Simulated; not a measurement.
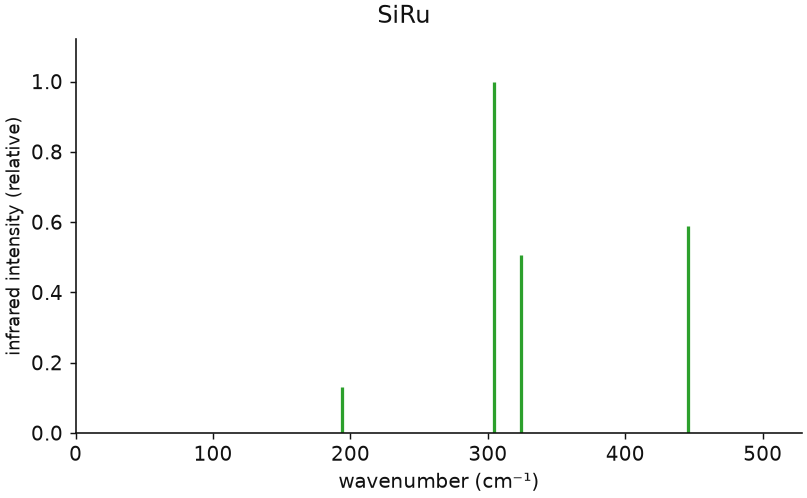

Figure. Infrared spectrum of the zone-centre phonons for SiRu, space group P2_13 (No. 198). The spectrum is scaled to its strongest line. These are zero-field (TO) frequencies; inactive modes don't show.

The strongest infrared line is at 304.5 cm⁻¹, followed by 445.3 (59 % of it), 323.8 (51 % of it) and 193.9 (13 % of it).

Calculation: perturbation theory at the zone centre of a relaxed insulator, optical modes (intensities summed over a level), dielectric tensors and Born charges, a negative frequency is imaginary, spin-unpolarised plane waves. Level: PBEsol.

| setting | value |
| --- | --- |
| periodic directions | 3 |
| potentials | PAW |
| wave cutoff | 420 eV |
| k mesh | 4×4×4 |

Starting cell:
```yaml
crystal:
  lattice:
    - [4.68949, 0.00000, 0.00000]
    - [0.00000, 4.68949, 0.00000]
    - [0.00000, 0.00000, 4.68949]
  atoms:
    - { symbol: Si, position: [0.16175, 0.33825, 0.66175] }
    - { symbol: Si, position: [0.33825, 0.66175, 0.16175] }
    - { symbol: Si, position: [0.66175, 0.16175, 0.33825] }
    - { symbol: Si, position: [0.83825, 0.83825, 0.83825] }
    - { symbol: Ru, position: [0.86894, 0.63106, 0.36894] }
    - { symbol: Ru, position: [0.63106, 0.36894, 0.86894] }
    - { symbol: Ru, position: [0.36894, 0.86894, 0.63106] }
    - { symbol: Ru, position: [0.13106, 0.13106, 0.13106] }
```

Caveats: field response not settled on the k mesh.

Input file:
```
crystal:
  lattice:
    - [4.6894853472, 0.0, 0.0]
    - [0.0, 4.6894853472, 0.0]
    - [0.0, 0.0, 4.6894853472]
  atoms:
    - { symbol: Si, position: [0.1617496242, 0.3382503758, 0.6617496242] }
    - { symbol: Si, position: [0.3382503758, 0.6617496242, 0.1617496242] }
    - { symbol: Si, position: [0.6617496242, 0.1617496242, 0.3382503758] }
    - { symbol: Si, position: [0.8382503758, 0.8382503758, 0.8382503758] }
    - { symbol: Ru, position: [0.8689438493, 0.6310561507, 0.3689438493] }
    - { symbol: Ru, position: [0.6310561507, 0.3689438493, 0.8689438493] }
    - { symbol: Ru, position: [0.3689438493, 0.8689438493, 0.6310561507] }
    - { symbol: Ru, position: [0.1310561507, 0.1310561507, 0.1310561507] }
kpoints:
  mp_grid: { grid: [4, 4, 4] }
hamiltonian:
  xc: pbesol
scf:
  occupations: { method: fixed }
phonons:
  method: dfpt
  dielectric: true
  qpoints: [[0, 0, 0]]
  rigid_motions: translations
```

Command:
```bash
dft run input.yaml --threads 2 --pin off --max-ram 29491MiB --backend cpu --events-out ev --progress --plain --runs-dir out
```

Run time: the PBEsol phonon run behind this took 88 s on 2 threads of AMD EPYC 7R13 (Zen 3), with a peak memory of 1.2 GiB. The host was shared with other jobs. The program was a development build.
